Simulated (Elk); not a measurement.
## A series of single points on Pb

System: Pb (2 atoms in the cell).
Method: Kohn-Sham DFT of a periodic cell, PBEsol, APW+lo converged, no spin polarisation (Elk 11.2.3 (patched build)).

The 6 runs differ only in the geometry, by an even scaling of the cell at fixed fractional positions. The structure derives from a Materials Project entry.

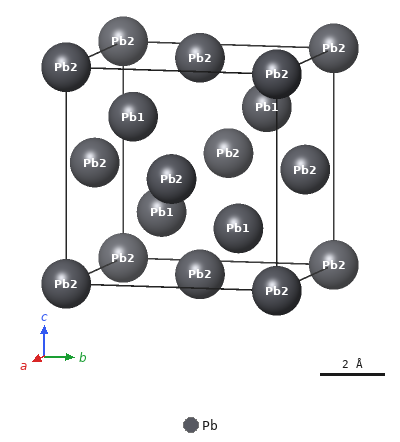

Figure 1. The structure of run 4 (spheres-only view of the cell 4 times as large as that of the calculation, set on its symmetry axes, seen slightly off an axis; atoms are numbered from 1 in the order of the input). An atom can appear more than once, as a periodic image.

### Input of run 4
```
tasks
  0

xctype
  22

rgkmax
  10.0

gmaxvr
  20.0

lmaxapw
  10

lmaxo
  8

nrmtscf
  1.5

nxlo
  2

lorbcnd
  .true.

nempty
  8

epspot
  1e-06

epsengy
  1e-05

maxscl
  120

stype
  3

swidth
  0.001837466

tforce
  .true.

sppath
  './'

avec
  0.00000000000 6.54180770198 6.54180770198
  6.54180770198 0.00000000000 6.54180770198
  6.54180770198 6.54180770198 0.00000000000

atoms
  1
  'Pb.in'
  2
  0.2500000000 0.2500000000 0.2500000000   0.000 0.000 0.000
  0.0000000000 0.0000000000 0.0000000000   0.000 0.000 0.000

ngridk
  7 7 7
```

Command:
```bash
OMP_NUM_THREADS=2 elk
```

Lattice vectors (Å) and fractional positions of run 4:
```
   0.000000    3.461776    3.461776
   3.461776    0.000000    3.461776
   3.461776    3.461776    0.000000
Pb  0.250000  0.250000  0.250000
Pb  0.000000  0.000000  0.000000
```

Run 5 differs from it as follows:
```diff
-  0.00000000000 6.54180770198 6.54180770198
-  6.54180770198 0.00000000000 6.54180770198
-  6.54180770198 6.54180770198 0.00000000000
+  0.00000000000 6.58428816323 6.58428816323
+  6.58428816323 0.00000000000 6.58428816323
+  6.58428816323 6.58428816323 0.00000000000
```

### Results, with one run withheld

| run | volume per atom (Å³) | free energy per atom, from the lowest run given (meV) |
| --- | --- | --- |
| 1 | 38.232 | 25.64 |
| 2 | 39.045 | 13.35 |
| 3 | 39.859 | 5.25 |
| 4 | 41.486 | 0.00 |
| 5 | 42.299 | ? |
| 6 | 43.112 | 6.66 |

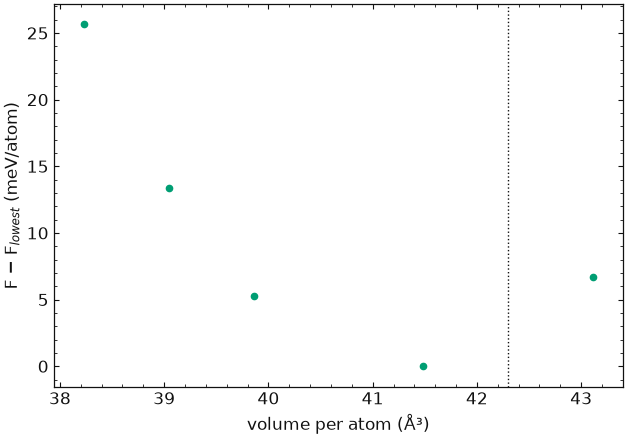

Figure 2. Free energy per atom of the runs given; the dotted line marks run 5.

Estimate the energy of run 5 from the others.

A cubic polynomial in V^(−2/3) (the Birch–Murnaghan form), fitted to the 5 runs given, misses them by at most 0.01 meV per atom. With x = V^(−2/3) − 0.08510 Å⁻², it reads F = 2.5826 + 3682.9 x + 1.2932e+06 x² + 7.4467e+06 x³ (meV per atom). At run 5 it gives 2.01 meV per atom, and the run itself gives 2.02. The fit has its minimum at 41.327 Å³ per atom, where V d²F/dV² gives 30.4 GPa: the bulk modulus at this level, since symmetry fixes the shape and the positions.

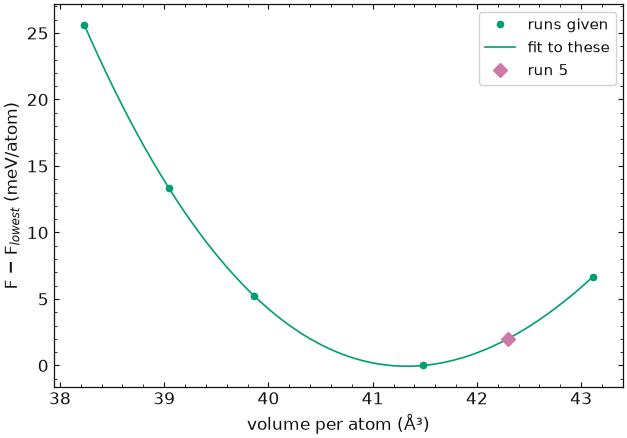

Figure 3. The fit and the withheld run.

### End of the output (run 5)
```
[...]

Charges :
 core                        :    136.0000000
 valence                     :    28.00000000
 interstitial                :    3.910264424
 muffin-tins (core leakage)
  species : 1 (Pb)
   atom 1                    :    80.04486779     (  0.2529288114E-02)
   atom 2                    :    80.04486779     (  0.2529288114E-02)
 total in muffin-tins        :    160.0897356
 total calculated charge     :    163.9950042
 total charge                :    164.0000000
 error                       :   0.4995829190E-02

┌──────────────────────────────┐
│ Self-consistent loop stopped │
└──────────────────────────────┘

Warning : core states of species 1 leak from the muffin-tin :   0.2529288114E-02

Wrote STATE.OUT

Warning : forces can be off the total's slope at a low rgkmax or by a GGA

Forces :
 species :    1 (Pb)
  atom :    1
   Hellmann-Feynman          :    -0.00000000   -0.00000000    0.00000000
   IBS                       :     0.00000000    0.00000000   -0.00000000
   total force               :     0.00000000    0.00000000   -0.00000000
   total magnitude           :     0.00000000
  atom :    2
   Hellmann-Feynman          :     0.00000000    0.00000000    0.00000000
   IBS                       :    -0.00000000   -0.00000000   -0.00000000
   total force               :    -0.00000000   -0.00000000    0.00000000
   total magnitude           :     0.00000000
```

The program warns: core states of species 1 leak from the muffin-tin; forces can be off the total's slope: 2 to 8 per cent in diamond at rgkmax 7 and under, 4e-4 Ha/bohr in iron by PBE: check them with a larger rgkmax. Spin–orbit coupling is left out, which matters for Pb.

Cost: 6 timed runs behind this (PBEsol equation of state; inputs of 2 atoms) needed 44 to 50 s of wall time each (median 48 s), on 2 threads of Arm Neoverse V1. The hosts were shared with other jobs.
